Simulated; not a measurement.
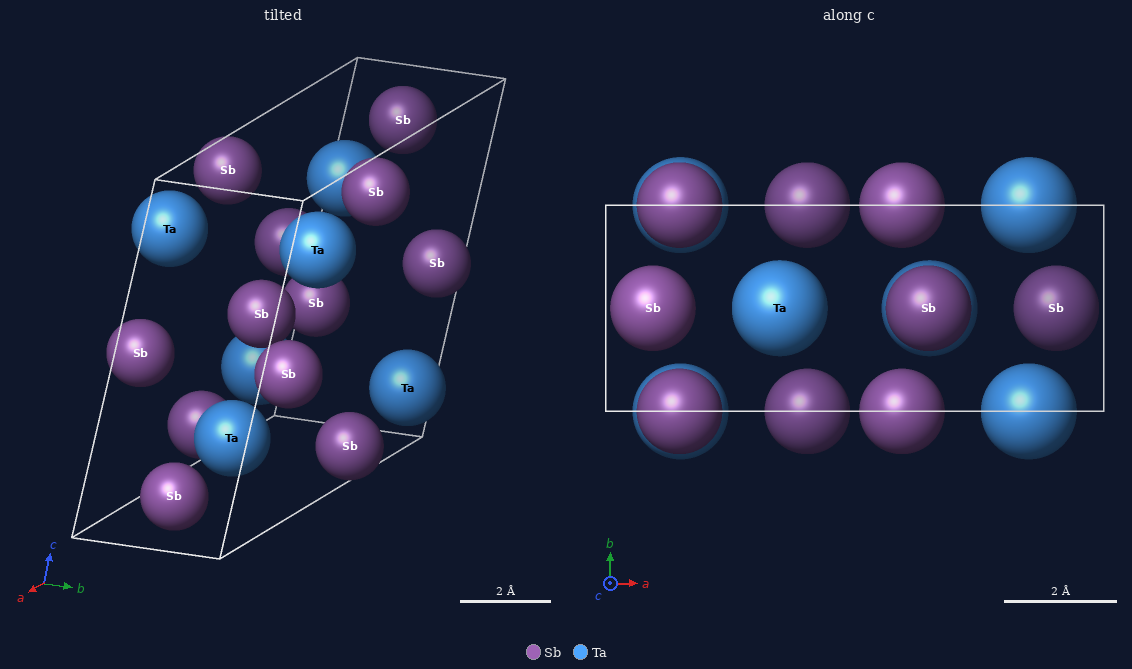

Structure drawing (spheres-only), viewed slightly off an axis and along the c axis. The frame is the conventional unit cell; atoms at its boundary are shown with their periodic copies. Cell: a = 10.35 Å, b = 3.69 Å, c = 8.38 Å, α = 90.00°, β = 120.51°, γ = 90.00°.

The initial geometry was a structure listed in the Materials Project. Earlier steps of the study, as a rule a relaxation of our own, may have changed the cell and positions, so they can lie some per cent off the listed ones. It was run through an electronic-structure code as a DFT input.

Describe the arrangement of the atoms.

Answer. The material is TaSb₂. Space group: C2/m (No. 12). Lattice: base-centred monoclinic. In the cell are 4 Ta, 8 Sb, which makes 4 formula units.

Results below were computed with an electronic-structure code, DFT PBE, scalar-relativistic, plane waves, PAW; the settings were a 420 eV plane-wave basis, k-points about 0.23 Å⁻¹ apart, Gaussian smearing of 0.05 eV, no spin polarisation.

What is the electronic character?

Answer. A metal: bands cross the Fermi level.

What net charge does each kind of atom have (Bader)?

Answer. Ta +0.87 e; Sb -0.55 to -0.32 e.

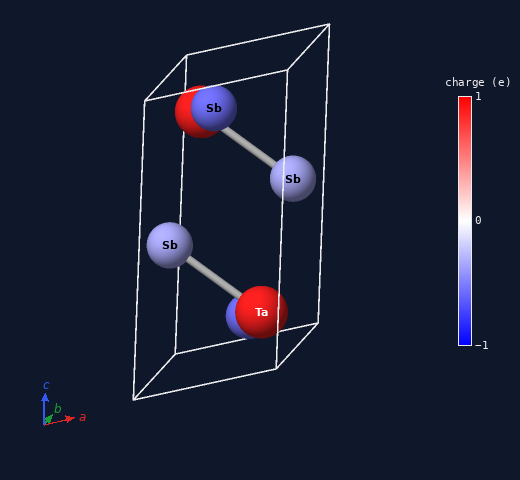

The atoms coloured by those charges. The run's cell of 6 atoms is drawn in a reduced setting, so axes and origin can differ from the first picture.

Does the calculation find this structure at rest?

Answer. Yes. The largest force is 0.01 eV/Å. The pressure is 0.0 GPa, close to zero.

Cost: the PBE single point behind this (6 atoms in its input) took 48 s of wall time on 4 threads of Arm Neoverse V2, with a peak memory of 1.4 GiB. Command: `dft run input.yaml --threads 4 --pin off --max-ram 7168MiB --backend cpu --events-out ev --progress --plain --runs-dir out`. The host was shared with other jobs. The program was a development build.
